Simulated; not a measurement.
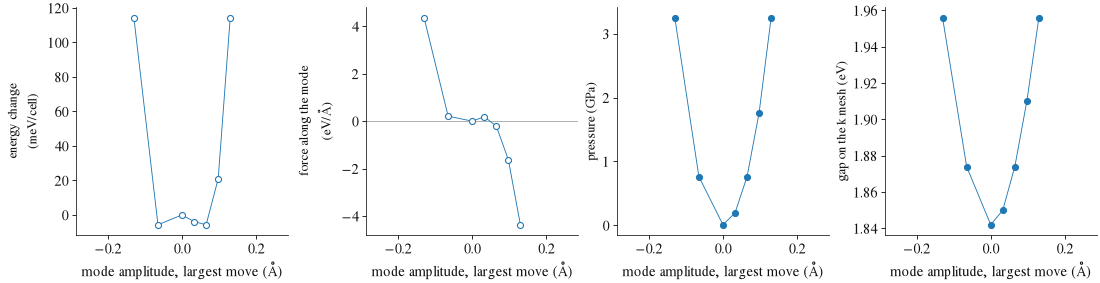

Plotted: energy change, force along the mode, pressure and gap on the k mesh against mode amplitude for SrTiO₃, space group Pm-3m (No. 221).

Structure:
```yaml
crystal:
  lattice:
    - [-3.93640, 0.00000, -3.93640]
    - [0.00000, -3.93640, -3.93640]
    - [-3.93640, -3.93640, 0.00000]
  atoms:
    - { symbol: Sr, position: [0.00000, 0.00000, 0.00000] }
    - { symbol: Sr, position: [0.50000, 0.50000, 0.50000] }
    - { symbol: Ti, position: [0.25000, 0.25000, 0.25000] }
    - { symbol: Ti, position: [0.75000, 0.75000, 0.75000] }
    - { symbol: O, position: [0.00000, 0.50000, 0.00000] }
    - { symbol: O, position: [0.50000, 0.00000, 0.50000] }
    - { symbol: O, position: [0.00000, 0.50000, 0.50000] }
    - { symbol: O, position: [0.50000, 0.00000, 0.00000] }
    - { symbol: O, position: [0.00000, 0.00000, 0.50000] }
    - { symbol: O, position: [0.50000, 0.50000, 0.00000] }
```

Displacement pattern for amplitude 1 (x, y, z for each atom, in the order of the cell):
```tsv
atom	x	y	z
Sr1	0.00	0.00	-0.14
Sr2	0.00	0.00	-0.14
Ti3	0.00	0.00	-0.66
Ti4	0.00	0.00	-0.66
O5	0.00	0.00	0.88
O6	0.00	0.00	0.88
O7	0.00	0.00	0.88
O8	0.00	0.00	0.88
O9	0.00	0.00	1.00
O10	0.00	0.00	1.00
```

How it was computed, with an electronic-structure code: a normal mode of the cell frozen into a crystal at growing amplitude, by plane-wave density functional theory with PAW datasets, free energies less that of the undisturbed cell, pressure positive in compression; scalar-relativistic. Level: PBE, no spin polarisation.

wave cutoff 420 eV; k mesh 6×6×6; occupations Gaussian; smearing width 0.05 eV; k shift (0, 0, 0) (mesh steps); start relaxed.

The points at mode amplitude −0.195, −0.065, 0.13 and 0.26 follow from computed ones by symmetry.

The points at mode amplitude −0.2600 Å, −0.1950 Å, 0.1625 Å, 0.1950 Å, 0.2275 Å and 0.2600 Å are left out of the plot. What values does the calculation give there?

```
mode amplitude, largest move (Å)  energy change (meV/cell)  force along the mode (eV/Å)  pressure (GPa)  gap on the k mesh (eV)
                         -0.2600                    2264.4                         34.7            15.7                   2.218
                         -0.1950                     703.1                         15.0             8.0                   2.073
                          0.1625                     322.5                         -8.7             5.3                   2.011
                          0.1950                     703.1                        -15.0             8.0                   2.073
                          0.2275                    1324.1                        -23.6            11.5                   2.143
                          0.2600                    2264.4                        -34.7            15.7                   2.218
```

Limits of the calculation: atoms far too close at some points of the scan.

Timing: 9 of the runs behind this (PBE single point; inputs of 10 atoms) took 2.1 to 5.5 s of wall time each (median 4.2 s), on 2 threads of Intel Xeon 6975P-C (Granite Rapids). Launch command: `dft run input.yaml --threads 2 --pin off --max-ram 5120MiB --backend cpu --events-out ev --progress --plain --runs-dir out`. The hosts were shared, so the times are rough. The program was a development build.
